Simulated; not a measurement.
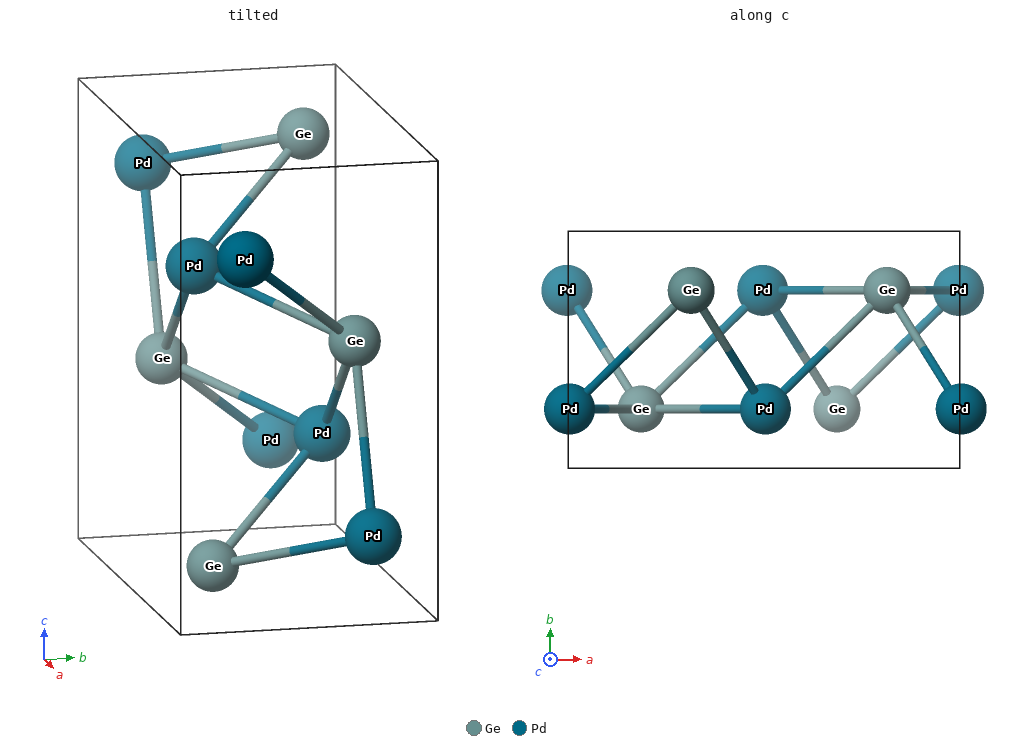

This ball-and-stick model is shown slightly off an axis and along the c axis. Thin lines show the conventional unit cell, with boundary atoms drawn in all their periodic places. Cell: a = 5.87 Å, b = 3.56 Å, c = 6.35 Å, α = 90.00°, β = 90.00°, γ = 90.00°.

The initial geometry was a structure as deposited in the Crystallography Open Database. Earlier steps of the study may have refined or changed the cell and positions. The program was used for an electronic-structure calculation on it.

Q: Notes on the structure:

A: The solid is GePd. The lattice is primitive orthorhombic and the space group Pnma (No. 62). Cell content: 4 Ge, 4 Pd, that is 4 formula units. Ge bonds to six Pd at about 2.5 to 2.7 Å. The Pd atoms are each bonded to six Ge at about 2.5 to 2.7 Å. Some metal-metal contacts may not be counted. The bonds build a three-dimensional framework.

Setup: DFT PBE, scalar-relativistic, plane waves, PAW; a 420 eV plane-wave basis, k-point mesh 6×10×6, Gaussian smearing of 0.1 eV, no spin polarisation.

Q: Predict the gap.

A: No gap: in this calculation bands cross the Fermi level.

Q: List the Bader charges.

A: Ge +0.37 e; Pd -0.37 e.

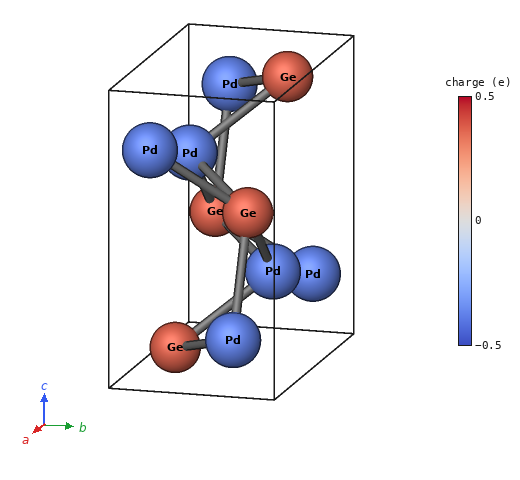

The atoms coloured by those charges. The run's cell of 8 atoms is drawn.

Q: Is this the optimised geometry for these settings?

A: Yes. All forces vanish to within 0.01 eV/Å. The pressure is 0.0 GPa, close to zero.

Cost: the PBE single point behind this (8 atoms in its input) took 4.5 min of wall time on one thread of Intel Xeon Platinum 8259CL (Skylake/Cascade Lake), with a peak memory of 1.4 GiB. Command: `dft run input.yaml --threads 1 --pin off --max-ram 2560MiB --backend cpu --events-out ev --progress --plain --runs-dir out`. The host was shared, and the program was a development build.
